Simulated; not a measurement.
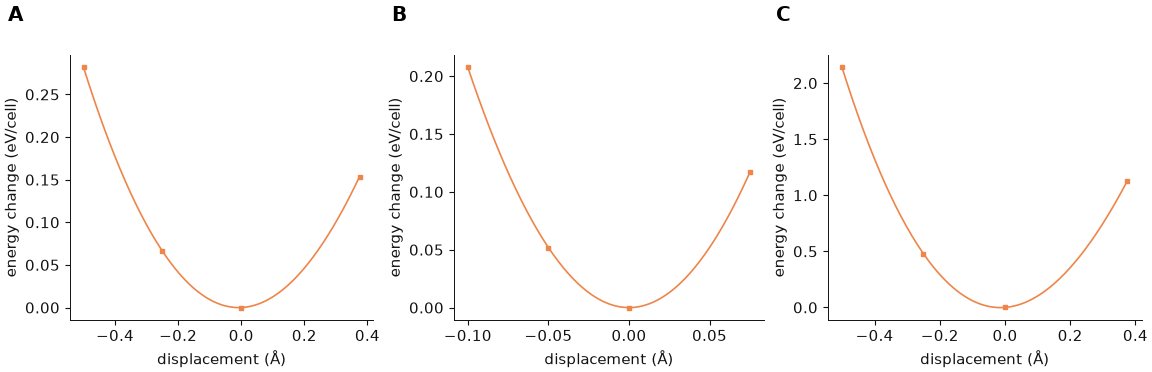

Each panel shows the energy change against displacement for one of these solids: BiTe, R-3m (No. 166), 31.9 Å³/atom, moved element Te, direction [-0.56734, -0.32755, -0.75554]; CoPdO₂, R-3m (No. 166), 10.1 Å³/atom, moved element O, direction [0.0, -0.64874, 0.76101]; CoSn, P6/mmm (No. 191), 16.4 Å³/atom, moved element Sn, direction [0.70711, 0.70711, 0.0].

How it was computed, with an electronic-structure code: all atoms of one element of a crystal moved along a line, all else fixed, by plane-wave density functional theory with PAW datasets, free energies less that of the undisturbed cell, pressure positive in compression; scalar-relativistic. Level: PBEsol, no spin polarisation.

Match the panels to the solids.

Answer. A is BiTe (energy change from 0.0000 eV/cell to 0.2818 eV/cell); B is CoPdO₂ (energy change from 0.0000 eV/cell to 0.2076 eV/cell); C is CoSn (energy change from 0.00 eV/cell to 2.14 eV/cell).

For CoPdO₂, limits of the calculation: no spin polarisation, a magnetic state may lie lower.

For CoSn, limits of the calculation: no spin polarisation, a magnetic state may lie lower.

Run times: 12 of the runs behind this (PBEsol single point; inputs of 2 to 6 atoms) took 21 s to 2.3 min of wall time each (median 80 s), on one thread of Intel Xeon 6975P-C (Granite Rapids). The hosts were shared, and the program was a development build.
